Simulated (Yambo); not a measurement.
System: diamond-type Si, space group Fd-3m (No. 227), 2 atoms in the primitive cell; cubic a = 5.444 Å. Starting point: PBEsol, PseudoDojo 0.4.1 SR PBEsol standard, no spin polarisation, no spin-orbit coupling, 6×6×6 k mesh, 490 eV cutoff, fixed occupations (Yambo 5.3.0). Many-body step: HF with cutoff of exchange and Vxc 36 Ry.

In PBEsol the smallest gap over these k points is 0.61 eV, with direct gaps of 2.51 eV at Γ and 3.47 eV at X.

What does HF give?

Answer. Over the k points that were corrected, the smallest gap goes from 0.61 eV in PBEsol (Γ to X) to 5.78 eV in HF (Γ to X), a change of +5.17 eV (+851 %). Counted from the valence top, the lowest empty level moves by +5.61 eV at Γ and +5.17 eV at X: a spread of 0.44 eV on a mean of 5.39 eV, so one scissor shift describes this level only roughly. Only two empty levels a point were corrected, so a higher one could drop under them. The top filled level also moves against the valence top, by −1.24 eV at X.

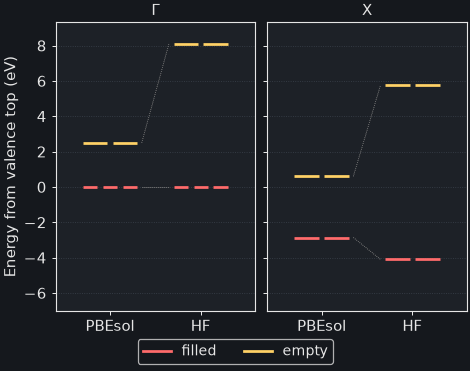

Levels at Γ and X in PBEsol and in HF, each set counted from its own valence top. Only the states that were corrected are drawn, so degenerate partners can be missing.

```csv
k point,PBEsol direct gap (eV),HF direct gap (eV)
Γ,2.51,8.12
X,3.47,9.89
```

Hartree-Fock has no screening and overstates gaps by far. This k mesh misses the band edges, so its gaps are larger than the crystal's. The k mesh is thin for exact exchange.

Time and hardware: the Yambo run behind this (2 atoms in its input) needed 0.63 s of wall time on one thread of Arm Neoverse V2. The host was shared with other jobs. The ground-state run before it isn't counted.
